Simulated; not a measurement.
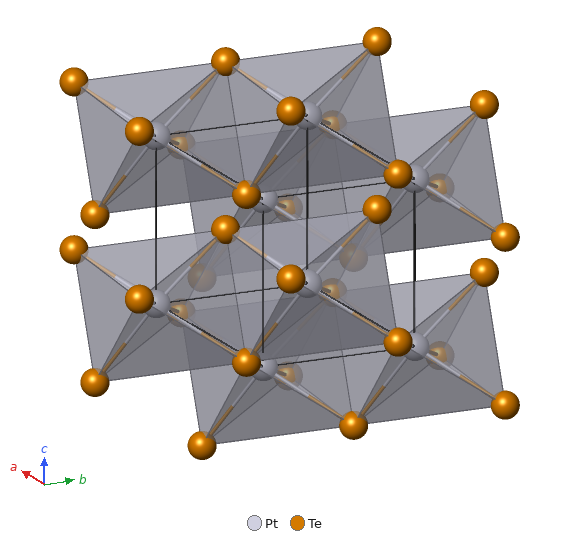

Polyhedral drawing of the structure, looking from a general direction. The wireframe shows the unit cell. A few atoms beyond the faces are included. Cell: a = 4.018 Å, b = 4.018 Å, c = 5.212 Å, α = 90.00°, β = 90.00°, γ = 120.00°.

It has the composition Te$_{2}$Pt. The cell has no symmetry but its translations (space group P1). It is a distorted form of a primitive hexagonal structure, space group P-3m1 (No. 164) within 0.45 Å: cadmium iodide (CdI₂, 1T) type. One cell contains 2 Te, 1 Pt, 3 atoms in all. The polyhedra are PtTe6 octahedra; they share edges. Pt bonds to six Te in a distorted octahedral arrangement at about 2.5 to 2.8 Å. About every Te there are three Pt in a trigonal pyramidal arrangement at about 2.5 to 2.8 Å. The contacts within bonding distance build Te2Pt layers parallel to (001).

The cell started as a structure as deposited in the Crystallography Open Database. The cell was then strained or its atoms displaced on purpose. It was run through an electronic-structure code as a DFT input.

At this level of theory the cell isn't at rest (compressed, at 9 GPa and force components up to 1.7 eV/Å), so its distances can differ from those at equilibrium, the more so the softer the solid.

Run time: the PBE single point behind this (3 atoms in its input) took 32 s on one thread (processor not recorded). The program was a development build.
